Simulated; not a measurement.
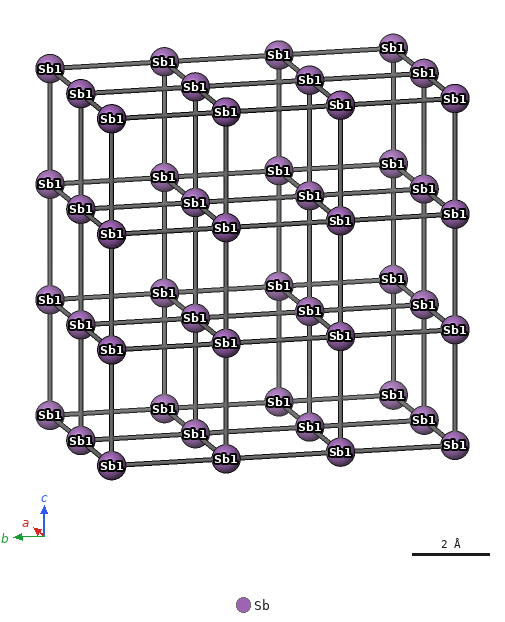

The structure as given in the input (ball-and-stick view of the cell of the calculation, repeated 2 × 3 × 3, seen at an oblique angle; atoms are numbered from 1 in the order of the input). Near neighbours in the crystal (not all of them lie inside the picture): Sb has 6 Sb at 3.08 Å.

# What a change does: single-point calculation on Sb

System: Sb (1 atom in the cell).
Method of run 1: DFT, PBEsol, all-electron LAPW, scalar-relativistic, no spin polarisation.

The structure derives from a Materials Project entry. Text and figures count atoms from 1; the logs count them from 0 in places.

**Input, run 1**
```yaml
crystal:
  lattice:
    - [3.08334361, 0.0, 0.0]
    - [0.0, 3.08334361, 0.0]
    - [0.0, 0.0, 3.08334361]
  atoms:
    - { symbol: Sb, position: [0.0, 0.0, 0.0] }
kpoints:
  mp_grid: { grid: [12, 12, 12] }
scf:
  occupations: { method: fermi_dirac, width: 0.01 }
hamiltonian:
  xc: pbesol
  pseudopotentials: { kind: all_electron, lapw: { basis_error: 0.0005 } }
output:
  forces: true
  stress: true
  eigenvalues: true
```

Hardware: 1 thread of an x86-64 CPU, shared host.

**Output, shortened to warnings, some set-up lines, iterations and results (run 1)**
```
Basis set: ecut = 213.53841843864228 eV, 203 PW (Γ), exchange–correlation at level 2
Symmetry: 48 space group operations
k-points: 84 of 1728
Initial density: superposition of atomic densities (chi_scale 0.1, normalization cell)
[...]
SCF iter   1: F=—  HF=-176291.771950 eV  |F-HF|=—  |Δ(HF+E_count)|=         —  Δρ=9.13e-3  dr2=1.72e-2  ethr=7.46e-5  ⟨swp⟩=3.2  Hψ=9434  notcnv=0
SCF iter   2: F=—  HF=-176291.768935 eV  |F-HF|=—  |Δ(HF+E_count)|=   3.02e-3  Δρ=3.97e-3  dr2=1.62e-3  ethr=7.01e-6  ⟨swp⟩=2.0  Hψ=6811  notcnv=0
SCF iter   3: F=—  HF=-176291.769424 eV  |F-HF|=—  |Δ(HF+E_count)|=   4.89e-4  Δρ=9.34e-4  dr2=1.32e-4  ethr=7.01e-6  ⟨swp⟩=2.0  Hψ=4116  notcnv=0
SCF iter   4: F=—  HF=-176291.768119 eV  |F-HF|=—  |Δ(HF+E_count)|=   1.30e-3  Δρ=5.21e-4  dr2=2.89e-5  ethr=5.73e-7  ⟨swp⟩=2.0  Hψ=3742  notcnv=0
SCF iter   5: F=—  HF=-176291.768139 eV  |F-HF|=—  |Δ(HF+E_count)|=   1.99e-5  Δρ=5.22e-5  dr2=1.00e-6  ethr=1.26e-7  ⟨swp⟩=2.0  Hψ=3738  notcnv=0
SCF iter   6: F=—  HF=-176291.768139 eV  |F-HF|=—  |Δ(HF+E_count)|=   1.72e-7  Δρ=1.65e-5  dr2=1.11e-7  ethr=4.37e-9  ⟨swp⟩=2.4  Hψ=3775  notcnv=0
SCF iter   7: F=-176291.768140 eV  HF=-176291.768140 eV  |F-HF|=2.62e-10  |Δ(HF+E_count)|=   2.71e-8  Δρ=1.50e-6  dr2=6.54e-10  ethr=4.81e-10  ⟨swp⟩=2.7  Hψ=3802  notcnv=0
SCF 1 converged in 7 iterations: F = -176291.768140 eV  dr2 = 6.54e-10
SCF converged after 7 iterations
Free energy (F): -176291.768140 eV
Harris-Foulkes:  -176291.768140 eV  (|F-HF|=2.62e-10)
Internal energy: -176291.767664 eV  (E = F + TS)
E sigma→0 (E₀):  -176291.767902 eV
Entropy (-TS):   -0.000475 eV (-0.475 meV/atom)
Fermi energy:    12.882254 eV
--- Per-component energies (eV) ---
  E_band       = -892.298774
  E_kinetic    = 185775.570127
  E_xc         = -4566.233779
  E_electrostatic = -357501.104013  (all electrons and nuclei)
  E_smearing   = -0.000475  (= −TS)
  E_closure    = 0.000000  (closes the sum)
  E_atoms      = -176287.264445  (free atoms, spherical and without spin; not in F)
  Σ components = -176291.768140   (vs F -176291.768140, Δ=0.00e0)
  Basis errors (estimates in eV, not in F): energy 1.7e-4 per atom: plane waves 1.6e-4 (8.7e-5 summed), levels above the bands 3.4e-294, relativity 2.4e-9, radial functions 7.3e-6, core shells 5.3e-10; eigenvalues (radial functions only) 5.7e-6; not estimated: angular momenta, meshes, grids; target …
--- Forces (eV/Å), atoms counted from 1 ---
  atom   1  Sb    -0.00000000     0.00000000     0.00000000
  max |Σ_I F_I| component: 4.77e-31 eV/Å
--- Stress (GPa, compression-positive) ---
       -1.127445      -0.000000       0.000000
       -0.000000      -1.127445       0.000000
        0.000000       0.000000      -1.127445
  P = ⅓ Tr σ = -1.1274 GPa (-11.274 kbar)
```

Run 2 used a changed input.

**The two runs side by side**

| quantity | run 1 | run 2 |
| --- | --- | --- |
| outcome | converged | converged |
| free energy per atom (eV) | −176291.7681 | −176291.7933 |
| energy per atom, smearing taken to zero (eV) | −176291.7679 | −176291.7708 |
| pressure (GPa) | −1.13 | −1.09 |
| largest force (eV/Å) | 0.000 | 0.000 |
| SCF iterations | 7 | 6 |
| irreducible k-points | 84 | 84 |
| plane waves at Γ | 203 | 203 |
| wall time (shared host) | 7.5 s | 7.3 s |

Which change of the input explains these differences?

The change (lines with − go, lines with + come):
```diff
-  occupations: { method: fermi_dirac, width: 0.01 }
+  occupations: { method: fermi_dirac, width: 0.15 }
```

The energy of run 2 (smearing taken to zero) is 2.9 meV per atom lower, which measures how much it depends on this numerical setting. The free energy holds the term −TS of the smearing, so it falls as the width grows. The SCF takes 6 iterations against 7.

**Output, shortened to warnings, some set-up lines, iterations and results (run 2)**
```
Basis set: ecut = 213.53841843864228 eV, 203 PW (Γ), exchange–correlation at level 2
Symmetry: 48 space group operations
k-points: 84 of 1728
Initial density: superposition of atomic densities (chi_scale 0.1, normalization cell)
[...]
SCF iter   1: F=—  HF=-176291.797085 eV  |F-HF|=—  |Δ(HF+E_count)|=         —  Δρ=9.11e-3  dr2=1.71e-2  ethr=7.42e-5  ⟨swp⟩=3.2  Hψ=9436  notcnv=0
SCF iter   2: F=—  HF=-176291.793170 eV  |F-HF|=—  |Δ(HF+E_count)|=   3.91e-3  Δρ=6.14e-3  dr2=9.60e-3  ethr=7.42e-5  ⟨swp⟩=2.0  Hψ=3767  notcnv=0
SCF iter   3: F=—  HF=-176291.793542 eV  |F-HF|=—  |Δ(HF+E_count)|=   3.71e-4  Δρ=1.31e-3  dr2=4.00e-4  ethr=1.74e-6  ⟨swp⟩=2.0  Hψ=6442  notcnv=0
SCF iter   4: F=—  HF=-176291.793247 eV  |F-HF|=—  |Δ(HF+E_count)|=   2.95e-4  Δρ=1.39e-4  dr2=6.20e-6  ethr=1.74e-6  ⟨swp⟩=2.0  Hψ=3767  notcnv=0
SCF iter   5: F=—  HF=-176291.793250 eV  |F-HF|=—  |Δ(HF+E_count)|=   3.61e-6  Δρ=2.85e-5  dr2=1.99e-7  ethr=2.70e-8  ⟨swp⟩=2.8  Hψ=3841  notcnv=0
SCF iter   6: F=-176291.793251 eV  HF=-176291.793251 eV  |F-HF|=1.40e-9  |Δ(HF+E_count)|=   3.90e-7  Δρ=1.64e-6  dr2=6.64e-10  ethr=8.65e-10  ⟨swp⟩=3.0  Hψ=3966  notcnv=0
SCF 1 converged in 6 iterations: F = -176291.793251 eV  dr2 = 6.64e-10
SCF converged after 6 iterations
Free energy (F): -176291.793251 eV
Harris-Foulkes:  -176291.793251 eV  (|F-HF|=1.40e-9)
Internal energy: -176291.748367 eV  (E = F + TS)
E sigma→0 (E₀):  -176291.770809 eV
Entropy (-TS):   -0.044884 eV (-44.884 meV/atom)
Fermi energy:    12.866441 eV
--- Per-component energies (eV) ---
  E_band       = -892.295556
  E_kinetic    = 185775.572004
  E_xc         = -4566.232601
  E_electrostatic = -357501.087770  (all electrons and nuclei)
  E_smearing   = -0.044884  (= −TS)
  E_closure    = 0.000000  (closes the sum)
  E_atoms      = -176287.264445  (free atoms, spherical and without spin; not in F)
  Σ components = -176291.793251   (vs F -176291.793251, Δ=0.00e0)
  Basis errors (estimates in eV, not in F): energy 1.7e-4 per atom: plane waves 1.6e-4 (8.7e-5 summed), levels above the bands 2.9e-22, relativity 4.1e-9, radial functions 7.2e-6, core shells 5.3e-10; eigenvalues (radial functions only) 5.7e-6; not estimated: angular momenta, meshes, grids; target …
--- Forces (eV/Å), atoms counted from 1 ---
  atom   1  Sb    -0.00000000     0.00000000    -0.00000000
  max |Σ_I F_I| component: 5.75e-31 eV/Å
--- Stress (GPa, compression-positive) ---
       -1.090921      -0.000000       0.000000
       -0.000000      -1.090921       0.000000
        0.000000       0.000000      -1.090921
  P = ⅓ Tr σ = -1.0909 GPa (-10.909 kbar)
```
